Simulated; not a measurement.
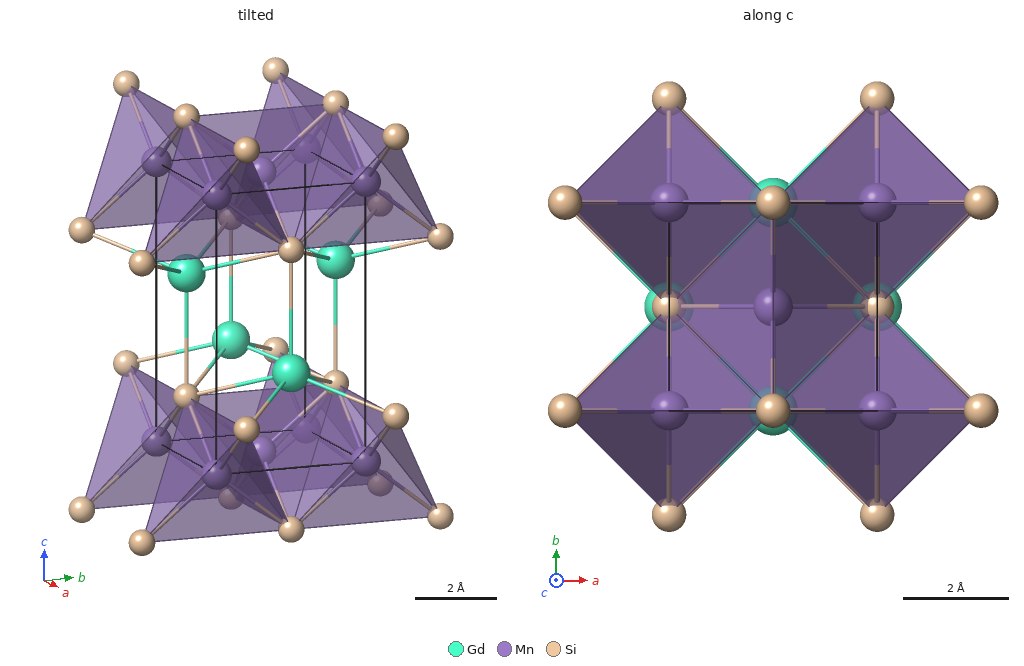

Structure drawing (polyhedral), viewed slightly off an axis and along the c axis. The parallelepiped is the conventional unit cell. A few atoms beyond the faces are included. Cell: a = 3.97 Å, b = 3.97 Å, c = 7.08 Å, α = 90.00°, β = 90.00°, γ = 90.00°.

The model is a structure as deposited in the Crystallography Open Database, scaled to 96.7 % of the listed volume; its atoms and cell weren't optimised. It was the input of a calculation with the program.

> In words:

Formula: GdMnSi. The atoms follow space group P4/nmm (No. 129); the Bravais lattice is primitive tetragonal. Type of structure: PbFCl type. The cell has 6 atoms, namely 2 Gd, 2 Mn, 2 Si. The polyhedra are MnSi4 tetrahedra; they share corners and edges. Each Mn has four Si in a distorted tetrahedral arrangement at about 2.5 Å. The Si atoms are each bonded to five Gd and four Mn (about 2.9 to 3.1 Å to Gd, 2.5 Å to Mn). Some metal-metal contacts may not be counted.

Setup: DFT, PAW plane waves, r2SCAN; a plane-wave cutoff of 500 eV, k-grid 6×6×4, Fermi-Dirac smearing of 0.1 eV, collinear spins.

> Which atoms carry magnetic moments in this run, and how do they order?

The state reached is ferrimagnetic. Sizes: Gd 7.3 μB and Mn 3.4 to 3.5 μB; net moment 15.6 μB in the run's cell of 6 atoms.

> Metal or not?

No gap: in this calculation bands cross the Fermi level.

> What charge does Bader's analysis assign to each element?

Gd +1.27 e; Mn +0.24 to +0.32 e; Si -1.55 e.

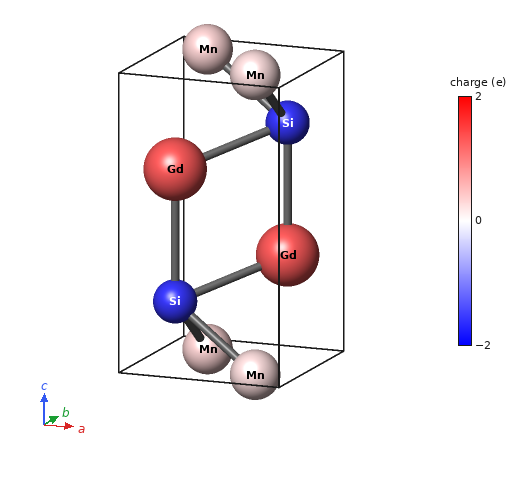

The atoms coloured by those charges. The run's cell of 6 atoms is drawn, so axes and origin can differ from the first picture.

> Is this an equilibrium geometry for the method given?

No. The largest force is 0.32 eV/Å. The pressure is 5.2 GPa, so the cell would expand.

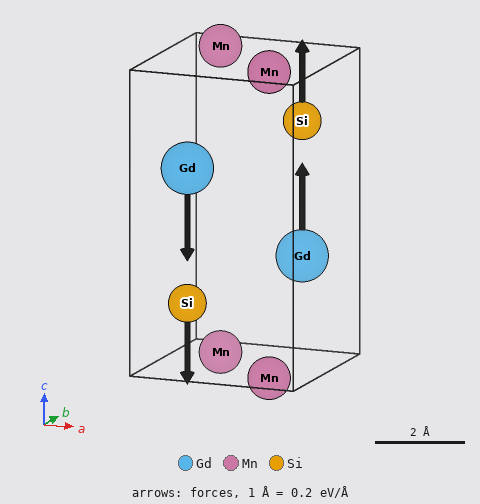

The forces as arrows. The run's cell of 6 atoms is drawn, so axes and origin can differ from the first picture.

The run behind this (6 atoms in its input) took 2.8 min of wall time on one thread (processor not recorded). The program was a development build.
